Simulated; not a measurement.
```yaml
crystal:
  lattice:
    - [3.19974, -5.54212, -5.30562]
    - [-6.39949, 0.00000, -5.30562]
    - [3.19974, 5.54212, -5.30562]
  atoms:
    - { symbol: B, position: [0.68096, 0.51430, 0.34763] }
    - { symbol: B, position: [0.33424, 0.16758, 0.00091] }
    - { symbol: B, position: [0.99973, 0.33194, 0.16695] }
    - { symbol: B, position: [0.50028, 0.83307, 0.16528] }
    - { symbol: B, position: [0.49861, 0.33362, 0.66640] }
    - { symbol: B, position: [0.16553, 0.99916, 0.33327] }
    - { symbol: B, position: [0.83357, 0.66702, 0.99904] }
    - { symbol: B, position: [0.16583, 0.49994, 0.83220] }
    - { symbol: B, position: [0.83369, 0.16571, 0.50024] }
    - { symbol: B, position: [0.66660, 0.99886, 0.83250] }
    - { symbol: B, position: [0.33237, 0.66690, 0.50036] }
    - { symbol: B, position: [0.99971, 0.83304, 0.66638] }
    - { symbol: B, position: [0.66645, 0.83324, 0.49981] }
    - { symbol: B, position: [0.31044, 0.51399, 0.16211] }
    - { symbol: B, position: [0.99990, 0.66648, 0.33312] }
    - { symbol: B, position: [0.49544, 0.14377, 0.34733] }
    - { symbol: B, position: [0.49896, 0.66648, 0.83157] }
    - { symbol: B, position: [0.16490, 0.33230, 0.49982] }
    - { symbol: B, position: [0.83315, 0.99823, 0.16563] }
    - { symbol: B, position: [0.16614, 0.83293, 0.99941] }
    - { symbol: B, position: [0.83314, 0.49979, 0.66657] }
    - { symbol: B, position: [0.68066, 0.32877, 0.97711] }
    - { symbol: B, position: [0.33274, 0.99947, 0.66626] }
    - { symbol: B, position: [0.99960, 0.16607, 0.83281] }
    - { symbol: P, position: [0.20915, 0.04249, 0.87582] }
    - { symbol: P, position: [0.87543, 0.20764, 0.04490] }
    - { symbol: P, position: [0.37824, 0.70876, 0.04097] }
    - { symbol: P, position: [0.37430, 0.21157, 0.54209] }
    - { symbol: P, position: [0.04233, 0.87467, 0.20827] }
    - { symbol: P, position: [0.70708, 0.54439, 0.87681] }
    - { symbol: P, position: [0.04134, 0.37493, 0.70899] }
    - { symbol: P, position: [0.71106, 0.04348, 0.37374] }
    - { symbol: P, position: [0.54160, 0.87566, 0.70801] }
    - { symbol: P, position: [0.21014, 0.54041, 0.37773] }
    - { symbol: P, position: [0.87563, 0.70896, 0.54230] }
    - { symbol: P, position: [0.53908, 0.70928, 0.37415] }
    - { symbol: P, position: [0.20775, 0.37598, 0.04154] }
    - { symbol: P, position: [0.87595, 0.54082, 0.20574] }
    - { symbol: P, position: [0.37487, 0.04108, 0.20932] }
    - { symbol: P, position: [0.37486, 0.54210, 0.70850] }
    - { symbol: P, position: [0.04184, 0.20819, 0.37543] }
    - { symbol: P, position: [0.70876, 0.87517, 0.04152] }
    - { symbol: P, position: [0.04227, 0.70898, 0.87475] }
    - { symbol: P, position: [0.70749, 0.37241, 0.54261] }
    - { symbol: P, position: [0.54265, 0.20821, 0.87442] }
    - { symbol: P, position: [0.20808, 0.87560, 0.54232] }
    - { symbol: P, position: [0.87565, 0.04142, 0.70894] }
```

Spin-polarised.

The calculation used DFT PBE, scalar-relativistic, plane waves, PAW.

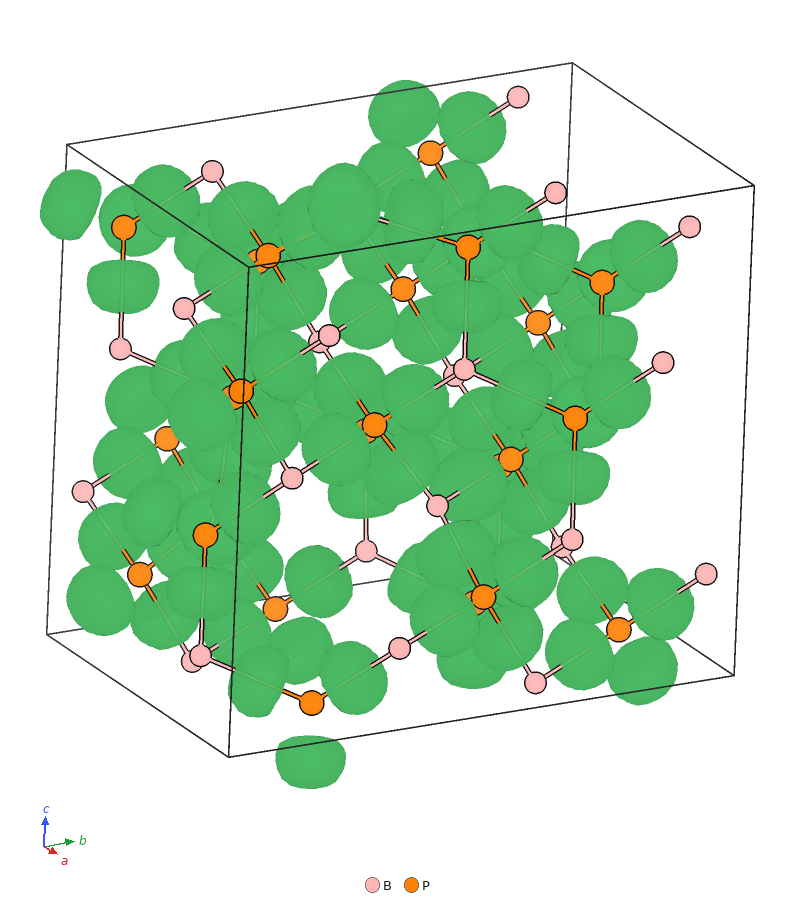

B$_{24}$P$_{23}$ (cell charge +2, with a compensating background) (cell with a defect). Isosurface of the electron localisation function at 0.8 (green), seen slightly off an axis. Core shells and regions of very low density are left out. Sticks mark near contacts.

Core electrons are frozen (PAW), and the valence fields are smoothed inside the atomic spheres.

> Where are the electrons localised?

The ELF exceeds this value in 92 regions between bonded B–P atoms, counted in one cell of 47 atoms. Regions shared between cells count once. Profiles from the grid: B–P (1.91 Å): the ELF peaks at about 0.95 between the atoms. B–P (1.96 Å): the ELF peaks at about 0.95 between the atoms.

Cost: a run of the PBE relaxation behind this (47 atoms in its input) took 58 s of wall time on 4 threads of Intel Xeon 6975P-C (Granite Rapids), with a peak memory of 2.1 GiB. Command: `dft run input.yaml --threads 4 --pin off --max-ram 8192MiB --backend cpu --events-out ev --progress --plain --runs-dir out`. The host was shared, so the time is rough. The program was a development build.
